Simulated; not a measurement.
NbN: geometry relaxation (part 4 of 4)

The same run, continued: NbN (slab, 40 atoms in the cell); DFT PBE, scalar-relativistic, plane waves, PAW, no spin polarisation; cutoff 420 eV, 3×8×1 k-mesh, Gaussian smearing of 0.1 eV. The structure derives from an entry of the Crystallography Open Database. The input holds or restrains some coordinates. It belongs to a series of runs on one base structure; here: stripe over 1 of 3 cells, two steps.

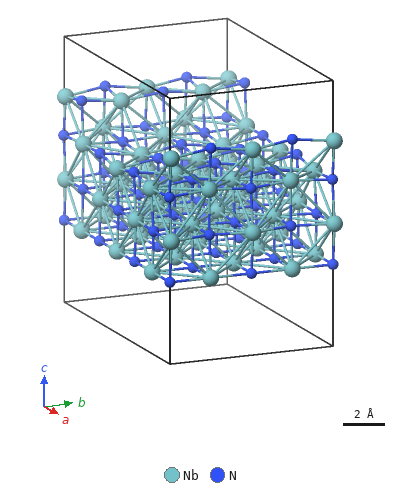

The geometry at step 6 of the log (ball-and-stick view of the 1 × 2 repeat of the cell, with the vacuum cut short, seen slightly off an axis).

What the program printed, continued:
```
--- Löwdin populations: 40 sites ---
  site symbol       q [e]
     0     Nb     12.2688
     1      N      5.6618
     2     Nb     12.3134
     3      N      5.6066
     4     Nb     12.3134
     5      N      5.6066
     6     Nb     12.2688
     7      N      5.6618
     8     Nb     12.2576
     9      N      5.6693
    10     Nb     12.4116
    11      N      5.5680
    12     Nb     12.3994
    13      N      5.5544
    14     Nb     12.2254
    15      N      5.6672
    16     Nb     12.2254
    17      N      5.6672
    18     Nb     12.3994
    19      N      5.5544
    20     Nb     12.4116
    21      N      5.5680
    22     Nb     12.2576
    23      N      5.6693
    24     Nb     12.2894
    25      N      5.6357
    26     Nb     12.2894
    27      N      5.6357
    28     Nb     12.2060
    29      N      5.5963
    30     Nb     12.3507
    31      N      5.6604
    32     Nb     12.3507
    33      N      5.6604
    34     Nb     12.2060
    35      N      5.5963
    36     Nb     12.2678
    37      N      5.6276
    38     Nb     12.2678
    39      N      5.6276
  spilling = 0.004237 (of n_electrons = 360.000000)
```

Trajectory as extended XYZ (Å, eV, eV/Å), 6 of the 10 frames kept, from step=1 to step=10:
```
40
Lattice="13.2646 0.0000 0.0000 0.0000 4.4215 0.0000 0.0000 0.0000 18.6323" Properties=species:S:1:pos:R:3:forces:R:3 step=1 energy=-98750.56449
Nb    2.2108    0.0000    1.5000    0.0967   0.0000   2.3046
N     0.0000    0.0000    1.5000   -0.0262   0.0000  -1.2763
Nb    2.2108    2.2108    3.7108    0.0030   0.0000  -0.6918
N     0.0000    2.2108    3.7108   -0.1171   0.0000  -0.8931
Nb    0.0000    0.0000    3.7108   -0.0030   0.0000  -0.6918
N     2.2108    0.0000    3.7108    0.1171   0.0000  -0.8931
Nb    0.0000    2.2108    1.5000   -0.0967   0.0000   2.3046
N     2.2108    2.2108    1.5000    0.0262   0.0000  -1.2763
Nb    6.6323    0.0000    1.5000    0.1842   0.0000   1.8802
N     4.4215    0.0000    1.5000   -0.0546   0.0000  -1.6462
Nb    6.6323    2.2108    3.7108   -0.0149   0.0000  -0.1973
N     4.4215    2.2108    3.7108   -0.0387   0.0000  -0.3471
Nb    4.4215    0.0000    3.7108    0.0429   0.0000  -0.0915
N     6.6323    0.0000    3.7108   -0.0297   0.0000  -0.0110
Nb    4.4215    2.2108    1.5000    0.2169   0.0000   2.0516
N     6.6323    2.2108    1.5000   -0.0305   0.0000  -1.5677
Nb   11.0539    0.0000    1.5000   -0.2169   0.0000   2.0516
N     8.8431    0.0000    1.5000    0.0305   0.0000  -1.5677
Nb   11.0539    2.2108    3.7108   -0.0429   0.0000  -0.0915
N     8.8431    2.2108    3.7108    0.0297   0.0000  -0.0110
Nb    8.8431    0.0000    3.7108    0.0149   0.0000  -0.1973
N    11.0539    0.0000    3.7108    0.0387   0.0000  -0.3471
Nb    8.8431    2.2108    1.5000   -0.1842   0.0000   1.8802
N    11.0539    2.2108    1.5000    0.0546   0.0000  -1.6462
Nb    2.2108    0.0000    5.9215    0.6616   0.0000   1.4817
N     0.0000    0.0000    5.9215   -0.1090   0.0000   1.1580
Nb    0.0000    2.2108    5.9215   -0.6616   0.0000   1.4817
N     2.2108    2.2108    5.9215    0.1090   0.0000   1.1580
Nb    6.6323    0.0000    5.9215   -0.0341   0.0000  -1.8041
N     4.4215    0.0000    5.9215    0.1257   0.0000   0.8580
Nb    4.4215    2.2108    5.9215    0.5005   0.0000  -0.7109
N     6.6323    2.2108    5.9215   -0.0692   0.0000   1.4714
Nb   11.0539    0.0000    5.9215   -0.5005   0.0000  -0.7109
N     8.8431    0.0000    5.9215    0.0692   0.0000   1.4714
Nb    8.8431    2.2108    5.9215    0.0341   0.0000  -1.8041
N    11.0539    2.2108    5.9215   -0.1257   0.0000   0.8580
Nb    2.2108    2.2108    8.1323   -2.1697   0.0000  -2.8643
N     0.0000    2.2108    8.1323    0.2634   0.0000   0.8962
Nb    0.0000    0.0000    8.1323    2.1697   0.0000  -2.8643
N     2.2108    0.0000    8.1323   -0.2634   0.0000   0.8962
40
Lattice="13.2646 0.0000 0.0000 0.0000 4.4215 0.0000 0.0000 0.0000 18.6323" Properties=species:S:1:pos:R:3:forces:R:3 step=3 energy=-98752.79050
Nb    2.2108    0.0000    1.5000    0.1212   0.0000   1.8080
N     0.0000    0.0000    1.5000   -0.1116   0.0000  -1.8083
Nb    2.1937    2.2108    3.6391   -0.4733   0.0000  -0.0040
N    -0.0193    2.2108    3.6649   -0.0437   0.0000   0.0504
Nb    0.0171    0.0000    3.6391    0.4733   0.0000  -0.0040
N     2.2301    0.0000    3.6649    0.0437   0.0000   0.0504
Nb    0.0000    2.2108    1.5000   -0.1212   0.0000   1.8080
N     2.2108    2.2108    1.5000    0.1116   0.0000  -1.8083
Nb    6.6323    0.0000    1.5000   -0.1379   0.0000   1.0817
N     4.4215    0.0000    1.5000   -0.0410   0.0000  -1.4952
Nb    6.6228    2.2108    3.7280   -0.1759   0.0000  -0.0826
N     4.4169    2.2108    3.6318   -0.1500   0.0000  -0.0321
Nb    4.4308    0.0000    3.6989   -0.0322   0.0000  -0.1909
N     6.6415    0.0000    3.6422    0.1772   0.0000  -0.1866
Nb    4.4215    2.2108    1.5000   -0.1424   0.0000   1.4136
N     6.6323    2.2108    1.5000    0.0080   0.0000  -0.9980
Nb   11.0539    0.0000    1.5000    0.1424   0.0000   1.4136
N     8.8431    0.0000    1.5000   -0.0080   0.0000  -0.9980
Nb   11.0446    2.2108    3.6989    0.0322   0.0000  -0.1909
N     8.8339    2.2108    3.6422   -0.1772   0.0000  -0.1866
Nb    8.8526    0.0000    3.7280    0.1759   0.0000  -0.0826
N    11.0585    0.0000    3.6318    0.1500   0.0000  -0.0321
Nb    8.8431    2.2108    1.5000    0.1379   0.0000   1.0817
N    11.0539    2.2108    1.5000    0.0410   0.0000  -1.4952
Nb    2.3104    0.0000    6.0151    0.6885   0.0000  -0.1905
N    -0.0250    0.0000    5.8953   -0.0367   0.0000  -0.4116
Nb   -0.0996    2.2108    6.0151   -0.6885   0.0000  -0.1905
N     2.2358    2.2108    5.8953    0.0367   0.0000  -0.4116
Nb    6.6484    0.0000    5.7384    0.0307   0.0000   0.3055
N     4.4939    0.0000    5.9812   -0.1731   0.0000   0.1523
Nb    4.5249    2.2108    5.7729    0.4553   0.0000  -0.1210
N     6.6672    2.2108    6.0616    0.0324   0.0000   0.1933
Nb   10.9505    0.0000    5.7729   -0.4553   0.0000  -0.1210
N     8.8082    0.0000    6.0616   -0.0324   0.0000   0.1933
Nb    8.8270    2.2108    5.7384   -0.0307   0.0000   0.3055
N    10.9815    2.2108    5.9812    0.1731   0.0000   0.1523
Nb    2.0587    2.2108    7.9176   -0.0319   0.0000   0.7437
N     0.0033    2.2108    8.2006    0.0719   0.0000  -0.2276
Nb    0.1520    0.0000    7.9176    0.0319   0.0000   0.7437
N     2.2075    0.0000    8.2006   -0.0719   0.0000  -0.2276
40
Lattice="13.2646 0.0000 0.0000 0.0000 4.4215 0.0000 0.0000 0.0000 18.6323" Properties=species:S:1:pos:R:3:forces:R:3 step=5 energy=-98752.32458 accepted=F
Nb    2.2108    0.0000    1.5000    0.0891   0.0000   2.0127
N     0.0000    0.0000    1.5000   -0.3381   0.0000  -1.7558
Nb    1.9244    2.2108    3.6320    2.5414   0.0000   0.1793
N    -0.2351    2.2108    3.6584    0.4065   0.0000   0.0293
Nb    0.2863    0.0000    3.6320   -2.5414   0.0000   0.1793
N     2.4459    0.0000    3.6584   -0.4065   0.0000   0.0293
Nb    0.0000    2.2108    1.5000   -0.0891   0.0000   2.0127
N     2.2108    2.2108    1.5000    0.3381   0.0000  -1.7558
Nb    6.6323    0.0000    1.5000   -0.1340   0.0000   1.4249
N     4.4215    0.0000    1.5000    0.1254   0.0000  -1.5040
Nb    6.4348    2.2108    3.6859    1.9875   0.0000  -0.3105
N     4.1936    2.2108    3.6299    0.3949   0.0000  -0.0872
Nb    4.6250    0.0000    3.6737   -1.3990   0.0000  -0.0832
N     6.8537    0.0000    3.6426   -0.2644   0.0000   0.3944
Nb    4.4215    2.2108    1.5000   -0.0888   0.0000   1.9112
N     6.6323    2.2108    1.5000   -0.2731   0.0000  -1.1752
Nb   11.0539    0.0000    1.5000    0.0888   0.0000   1.9112
N     8.8431    0.0000    1.5000    0.2731   0.0000  -1.1752
Nb   10.8504    2.2108    3.6737    1.3990   0.0000  -0.0832
N     8.6217    2.2108    3.6426    0.2644   0.0000   0.3944
Nb    9.0406    0.0000    3.6859   -1.9875   0.0000  -0.3105
N    11.2818    0.0000    3.6299   -0.3949   0.0000  -0.0872
Nb    8.8431    2.2108    1.5000    0.1340   0.0000   1.4249
N    11.0539    2.2108    1.5000   -0.1254   0.0000  -1.5040
Nb    2.5818    0.0000    5.9892   -0.7860   0.0000  -0.2305
N    -0.0779    0.0000    5.8072    0.0750   0.0000   0.5599
Nb   -0.3710    2.2108    5.9892    0.7860   0.0000  -0.2305
N     2.2887    2.2108    5.8072   -0.0750   0.0000   0.5599
Nb    6.6803    0.0000    5.7744    0.0118   0.0000  -0.3431
N     4.5902    0.0000    6.0718    0.1820   0.0000  -0.3065
Nb    4.6667    2.2108    5.7497   -1.1507   0.0000   0.0998
N     6.7103    2.2108    6.1738   -0.0457   0.0000  -0.4504
Nb   10.8087    0.0000    5.7497    1.1507   0.0000   0.0998
N     8.7651    0.0000    6.1738    0.0457   0.0000  -0.4504
Nb    8.7951    2.2108    5.7744   -0.0118   0.0000  -0.3431
N    10.8852    2.2108    6.0718   -0.1820   0.0000  -0.3065
Nb    2.0431    2.2108    7.8620    0.1397   0.0000  -0.3828
N     0.0241    2.2108    8.1305   -0.0143   0.0000   0.0186
Nb    0.1676    0.0000    7.8620   -0.1397   0.0000  -0.3828
N     2.1866    0.0000    8.1305    0.0143   0.0000   0.0186
40
Lattice="13.2646 0.0000 0.0000 0.0000 4.4215 0.0000 0.0000 0.0000 18.6323" Properties=species:S:1:pos:R:3:forces:R:3 step=6 energy=-98753.20836
Nb    2.2108    0.0000    1.5000   -0.0284   0.0000   2.0531
N     0.0000    0.0000    1.5000   -0.2924   0.0000  -1.7907
Nb    2.0323    2.2108    3.6415    0.3421   0.0000  -0.0335
N    -0.1645    2.2108    3.6708    0.1099   0.0000  -0.1385
Nb    0.1785    0.0000    3.6415   -0.3421   0.0000  -0.0335
N     2.3753    0.0000    3.6708   -0.1099   0.0000  -0.1385
Nb    0.0000    2.2108    1.5000    0.0284   0.0000   2.0531
N     2.2108    2.2108    1.5000    0.2924   0.0000  -1.7907
Nb    6.6323    0.0000    1.5000   -0.2578   0.0000   1.3174
N     4.4215    0.0000    1.5000   -0.0280   0.0000  -1.5352
Nb    6.5071    2.2108    3.6876    0.3357   0.0000   0.0811
N     4.2603    2.2108    3.6269    0.0193   0.0000  -0.0214
Nb    4.5548    0.0000    3.6812   -0.3248   0.0000  -0.0533
N     6.7961    0.0000    3.6422   -0.0404   0.0000   0.1329
Nb    4.4215    2.2108    1.5000   -0.0504   0.0000   1.7519
N     6.6323    2.2108    1.5000   -0.1611   0.0000  -1.2273
Nb   11.0539    0.0000    1.5000    0.0504   0.0000   1.7519
N     8.8431    0.0000    1.5000    0.1611   0.0000  -1.2273
Nb   10.9206    2.2108    3.6812    0.3248   0.0000  -0.0533
N     8.6793    2.2108    3.6422    0.0404   0.0000   0.1329
Nb    8.9683    0.0000    3.6876   -0.3357   0.0000   0.0811
N    11.2151    0.0000    3.6269   -0.0193   0.0000  -0.0214
Nb    8.8431    2.2108    1.5000    0.2578   0.0000   1.3174
N    11.0539    2.2108    1.5000    0.0280   0.0000  -1.5352
Nb    2.4135    0.0000    5.9988    0.1039   0.0000  -0.1517
N    -0.0678    0.0000    5.8588    0.2415   0.0000   0.0166
Nb   -0.2028    2.2108    5.9988   -0.1039   0.0000  -0.1517
N     2.2786    2.2108    5.8588   -0.2415   0.0000   0.0166
Nb    6.6323    0.0000    5.7514    0.0017   0.0000  -0.2000
N     4.4910    0.0000    6.0187    0.2926   0.0000  -0.0570
Nb    4.6053    2.2108    5.7487   -0.2230   0.0000  -0.1035
N     6.7257    2.2108    6.0743   -0.3589   0.0000  -0.0611
Nb   10.8701    0.0000    5.7487    0.2230   0.0000  -0.1035
N     8.7497    0.0000    6.0743    0.3589   0.0000  -0.0611
Nb    8.8431    2.2108    5.7514   -0.0017   0.0000  -0.2000
N    10.9844    2.2108    6.0187   -0.2926   0.0000  -0.0570
Nb    2.0460    2.2108    7.8997    0.1169   0.0000   0.0758
N     0.0201    2.2108    8.1752   -0.0408   0.0000  -0.0556
Nb    0.1648    0.0000    7.8997   -0.1169   0.0000   0.0758
N     2.1907    0.0000    8.1752    0.0408   0.0000  -0.0556
40
Lattice="13.2646 0.0000 0.0000 0.0000 4.4215 0.0000 0.0000 0.0000 18.6323" Properties=species:S:1:pos:R:3:forces:R:3 step=8 energy=-98753.29073
Nb    2.2108    0.0000    1.5000   -0.0677   0.0000   1.8666
N     0.0000    0.0000    1.5000   -0.3277   0.0000  -1.8938
Nb    2.0504    2.2108    3.6310   -0.0044   0.0000   0.0098
N    -0.1516    2.2108    3.6527   -0.0087   0.0000   0.0147
Nb    0.1604    0.0000    3.6310    0.0044   0.0000   0.0098
N     2.3624    0.0000    3.6527    0.0087   0.0000   0.0147
Nb    0.0000    2.2108    1.5000    0.0677   0.0000   1.8666
N     2.2108    2.2108    1.5000    0.3277   0.0000  -1.8938
Nb    6.6323    0.0000    1.5000   -0.2168   0.0000   1.2457
N     4.4215    0.0000    1.5000   -0.0633   0.0000  -1.5936
Nb    6.5243    2.2108    3.6823    0.0083   0.0000   0.0296
N     4.2678    2.2108    3.6172   -0.0004   0.0000  -0.0189
Nb    4.5403    0.0000    3.6698   -0.0539   0.0000   0.0456
N     6.7825    0.0000    3.6404    0.0173   0.0000   0.0075
Nb    4.4215    2.2108    1.5000   -0.0299   0.0000   1.6304
N     6.6323    2.2108    1.5000   -0.1028   0.0000  -1.2826
Nb   11.0539    0.0000    1.5000    0.0299   0.0000   1.6304
N     8.8431    0.0000    1.5000    0.1028   0.0000  -1.2826
Nb   10.9351    2.2108    3.6698    0.0539   0.0000   0.0456
N     8.6929    2.2108    3.6404   -0.0173   0.0000   0.0075
Nb    8.9511    0.0000    3.6823   -0.0083   0.0000   0.0296
N    11.2076    0.0000    3.6172    0.0004   0.0000  -0.0189
Nb    8.8431    2.2108    1.5000    0.2168   0.0000   1.2457
N    11.0539    2.2108    1.5000    0.0633   0.0000  -1.5936
Nb    2.4528    0.0000    5.9673   -0.0211   0.0000   0.0048
N    -0.0127    0.0000    5.8468   -0.0052   0.0000   0.0060
Nb   -0.2420    2.2108    5.9673    0.0211   0.0000   0.0048
N     2.2234    2.2108    5.8468    0.0052   0.0000   0.0060
Nb    6.6400    0.0000    5.7341   -0.0157   0.0000  -0.0033
N     4.5303    0.0000    6.0075    0.0209   0.0000  -0.0164
Nb    4.5737    2.2108    5.7346    0.0142   0.0000  -0.0174
N     6.6921    2.2108    6.0586   -0.0123   0.0000  -0.0270
Nb   10.9017    0.0000    5.7346   -0.0142   0.0000  -0.0174
N     8.7833    0.0000    6.0586    0.0123   0.0000  -0.0270
Nb    8.8354    2.2108    5.7341    0.0157   0.0000  -0.0033
N    10.9451    2.2108    6.0075   -0.0209   0.0000  -0.0164
Nb    2.0506    2.2108    7.8803    0.0064   0.0000   0.0260
N     0.0174    2.2108    8.1418   -0.0109   0.0000  -0.0337
Nb    0.1602    0.0000    7.8803   -0.0064   0.0000   0.0260
N     2.1934    0.0000    8.1418    0.0109   0.0000  -0.0337
40
Lattice="13.2646 0.0000 0.0000 0.0000 4.4215 0.0000 0.0000 0.0000 18.6323" Properties=species:S:1:pos:R:3:forces:R:3 step=10 energy=-98753.29173
Nb    2.2108    0.0000    1.5000   -0.0667   0.0000   1.8667
N     0.0000    0.0000    1.5000   -0.3280   0.0000  -1.8812
Nb    2.0495    2.2108    3.6321    0.0002   0.0000  -0.0025
N    -0.1518    2.2108    3.6536    0.0006   0.0000   0.0039
Nb    0.1612    0.0000    3.6321   -0.0002   0.0000  -0.0025
N     2.3626    0.0000    3.6536   -0.0006   0.0000   0.0039
Nb    0.0000    2.2108    1.5000    0.0667   0.0000   1.8667
N     2.2108    2.2108    1.5000    0.3280   0.0000  -1.8812
Nb    6.6323    0.0000    1.5000   -0.2150   0.0000   1.2565
N     4.4215    0.0000    1.5000   -0.0631   0.0000  -1.5733
Nb    6.5241    2.2108    3.6828   -0.0040   0.0000  -0.0024
N     4.2669    2.2108    3.6150   -0.0013   0.0000  -0.0016
Nb    4.5358    0.0000    3.6736   -0.0031   0.0000   0.0000
N     6.7832    0.0000    3.6396   -0.0018   0.0000  -0.0009
Nb    4.4215    2.2108    1.5000   -0.0233   0.0000   1.6226
N     6.6323    2.2108    1.5000   -0.1038   0.0000  -1.2928
Nb   11.0539    0.0000    1.5000    0.0233   0.0000   1.6226
N     8.8431    0.0000    1.5000    0.1038   0.0000  -1.2928
Nb   10.9396    2.2108    3.6736    0.0031   0.0000   0.0000
N     8.6922    2.2108    3.6396    0.0018   0.0000  -0.0009
Nb    8.9513    0.0000    3.6828    0.0040   0.0000  -0.0024
N    11.2085    0.0000    3.6150    0.0013   0.0000  -0.0016
Nb    8.8431    2.2108    1.5000    0.2150   0.0000   1.2565
N    11.0539    2.2108    1.5000    0.0631   0.0000  -1.5733
Nb    2.4500    0.0000    5.9671    0.0021   0.0000   0.0063
N    -0.0121    0.0000    5.8483   -0.0030   0.0000   0.0018
Nb   -0.2392    2.2108    5.9671   -0.0021   0.0000   0.0063
N     2.2229    2.2108    5.8483    0.0030   0.0000   0.0018
Nb    6.6372    0.0000    5.7318   -0.0051   0.0000   0.0045
N     4.5297    0.0000    6.0077    0.0011   0.0000  -0.0048
Nb    4.5734    2.2108    5.7328    0.0015   0.0000  -0.0014
N     6.6920    2.2108    6.0514   -0.0032   0.0000  -0.0004
Nb   10.9020    0.0000    5.7328   -0.0015   0.0000  -0.0014
N     8.7834    0.0000    6.0514    0.0032   0.0000  -0.0004
Nb    8.8382    2.2108    5.7318    0.0051   0.0000   0.0045
N    10.9457    2.2108    6.0077   -0.0011   0.0000  -0.0048
Nb    2.0509    2.2108    7.8818   -0.0002   0.0000   0.0082
N     0.0166    2.2108    8.1403   -0.0017   0.0000  -0.0092
Nb    0.1599    0.0000    7.8818    0.0002   0.0000   0.0082
N     2.1942    0.0000    8.1403    0.0017   0.0000  -0.0092
```

Summary:

```json
{"quantity": "outcome", "value": "converged under the restraints of the input"}
{"quantity": "electrons treated", "value": "360"}
{"quantity": "free energy", "value": "−98753.2917 eV"}
{"quantity": "Fermi energy", "value": "5.884 eV"}
{"quantity": "gap on the k-point mesh", "value": "none (metallic)"}
{"quantity": "final volume", "value": "1092.79 Å³"}
{"quantity": "largest force (length of the vector) at the end, held atoms and coordinates included", "value": "1.910 eV/Å"}
{"quantity": "hardware", "value": "4 threads of Intel Xeon (Granite Rapids), 16 GiB of memory available, shared host"}
{"quantity": "wall time", "value": "7.7 min (CPU time 31 min)"}
{"quantity": "peak memory", "value": "5 GiB"}
```

Notes:

The program warns: the density in the vacuum is higher than it should be, so vacuum levels may be off; the exchange-correlation potential is rough where the density is thin.
